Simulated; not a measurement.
Ti: several calculations on one system

**1. Relaxation**

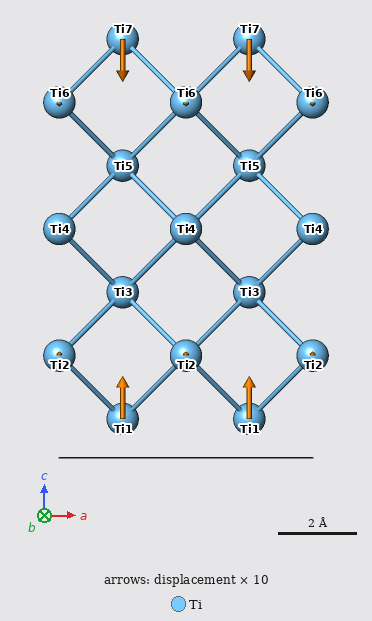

A relaxation of a slab of composition Ti (cut from the Im-3m phase). The starting structure is drawn; orange arrows show the displacements, magnified 10 times.

A ball-and-stick model of the 2 × 2 repeat of the cell, outlined in the plane, without the vacuum, seen along the b axis.

Case: (1 0 0) slab, atoms relaxed. The slab is the (1 0 0) face of Ti.

Method: DFT r2SCAN, scalar-relativistic, plane waves, PAW.

Input
```yaml
crystal:
  lattice:
    - [3.2517897444, 0.0, 0.0]
    - [0.0, 3.2517897444, 0.0]
    - [0.0, 0.0, 24.7553692333]
  atoms:
    - { symbol: Ti, position: [0.5, 0.5, 0.3029645783] }
    - { symbol: Ti, position: [0.0, 0.0, 0.3686430522] }
    - { symbol: Ti, position: [0.5, 0.5, 0.4343215261] }
    - { symbol: Ti, position: [0.0, 0.0, 0.5] }
    - { symbol: Ti, position: [0.5, 0.5, 0.5656784739] }
    - { symbol: Ti, position: [0.0, 0.0, 0.6313569478] }
    - { symbol: Ti, position: [0.5, 0.5, 0.6970354217] }
basis:
  ecutwfc: 500
kpoints:
  mp_grid: { grid: [11, 11, 1] }
hamiltonian:
  xc: r2scan
scf:
  occupations: { method: gaussian, width: 0.1 }
output:
  forces: true
  eigenvalues: true
relax:
  adjacent_minimum: "off"
  f_tol: 0.02
  max_steps: 60
efield:
  axis: 3
  dipole_correction: true
  ramp_width: 0.04
```

Command:
```bash
dft run input.yaml --threads 1 --pin off --max-ram 2560MiB --backend cpu --events-out ev --progress --plain --runs-dir out
```

What happened in the run?

The largest moves relative to the structure's centre, 0.11 Å, are those of Ti1 and Ti7. Ti7 goes along the normal (−c). The lattice vectors keep their values. Near-neighbour distances that change, for instance: Ti1–Ti3 3.252 → 3.139 Å, Ti1–Ti2 2.816 → 2.760 Å, Ti2–Ti3 2.816 → 2.809 Å. Bond angles that change, for instance: Ti2–Ti1–Ti2 109.5° → 112.9°. After 3 geometry steps the energy has fallen by 51.4 meV per cell of the calculation. Largest force component: 0.49 eV/Å at the start, 0.017 eV/Å at the end.

**2. Relaxation**

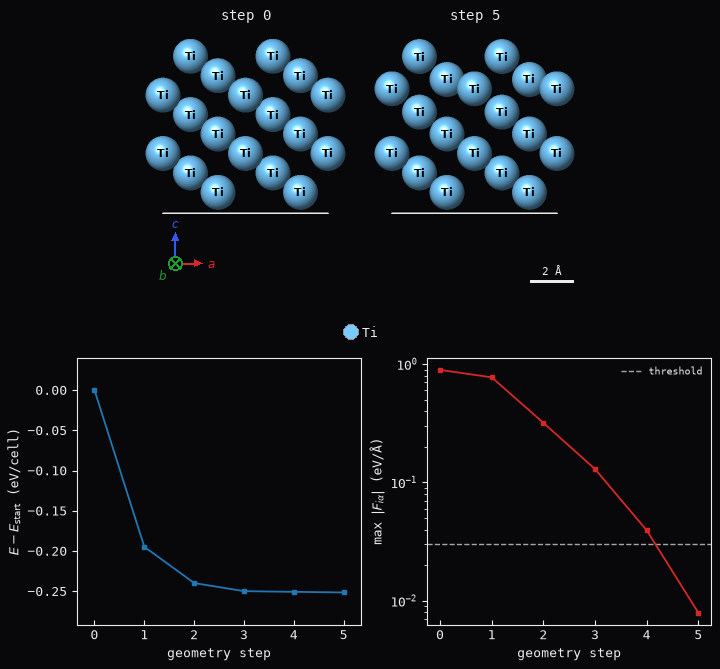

First and last geometry of a constrained relaxation of a slab of composition Ti (cut from the Im-3m phase), with the history of the run. A spheres-only model of the 2 × 2 repeat of the cell, outlined in the plane, without the vacuum, seen along the b axis.

Case: clean slab, lower half held. The slab is the (1 1 1) face of Ti. 4 atoms are held fixed.

All numbers below come from DFT PBE+D3(BJ), scalar-relativistic, plane waves, PAW. Set-up: plane-wave cutoff 420 eV; k-point mesh 9 × 9 × 1; occupations gaussian; smearing width 0.1 eV; no spin polarisation; dipole correction; atoms relaxed in a fixed cell; force threshold 0.03 eV/Å; at most 70 steps.

**Read the history and describe the run.**

It converged. After 5 geometry steps the energy has fallen by 0.252 eV per cell of the calculation. Largest force component left free by the constraints: 0.89 eV/Å at the start, 0.0079 eV/Å at the end. The atom that moves furthest is a Ti atom (0.30 Å along the normal (+c)). The cell doesn't change. Some distances before and after: Ti–Ti 2.767 → 3.070 Å, Ti–Ti 3.195 → 3.379 Å, Ti–Ti 2.767 → 2.587 Å, Ti–Ti 3.195 → 3.023 Å.

**3. A change**

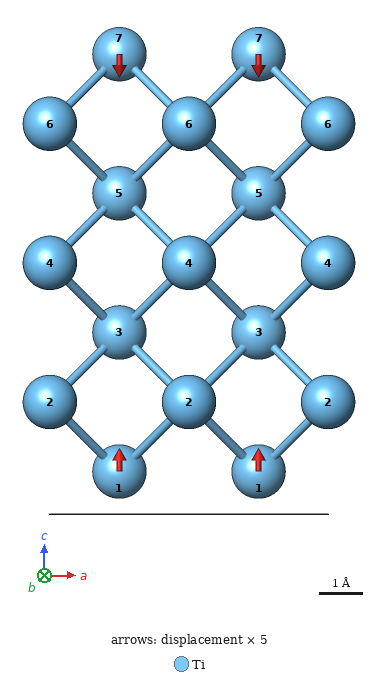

A (1 0 0) slab of Ti as cut from the relaxed bulk. The red arrows show how the atoms are displaced, magnified 5 times. A ball-and-stick model of the 2 × 2 repeat of the cell, outlined in the plane, without the vacuum, seen along the b axis.

These are results of DFT r2SCAN, scalar-relativistic, plane waves, PAW, not measurements. Set-up: plane-wave cutoff 500 eV; occupations gaussian; smearing width 0.1 eV; no spin polarisation. The k-mesh is chosen for each cell (11×11×21, 11×11×1).

Describe the change and its computed effect.

The atoms of the slab are relaxed at the bulk's in-plane cell. The surface energy (mean of the two faces) falls from 1.74 to 1.70 J/m². The top spacing, between the Ti and Ti planes, goes from 1.63 to 1.53 Å (−6.2 %), the bottom one (Ti to Ti) from 1.63 to 1.53 Å (−6.2 %). The work function of the top face goes from 3.18 to 3.21 eV. The cell doesn't change. The largest moves relative to the structure's centre, 0.11 Å, are those of Ti1 and Ti7. Ti7 goes along the normal (−c). Some distances before and after: Ti–Ti 3.252 → 3.139 Å, Ti–Ti 2.816 → 2.760 to 2.817 Å.

Wall times, where recorded: r2SCAN single point (2 runs), 7.5 to 26 s each; r2SCAN relaxation (7 atoms), 83 s. They ran on one thread of AMD EPYC 9R45 (Zen 5). This isn't a like-for-like benchmark. The hosts were shared, and the program was a development build.
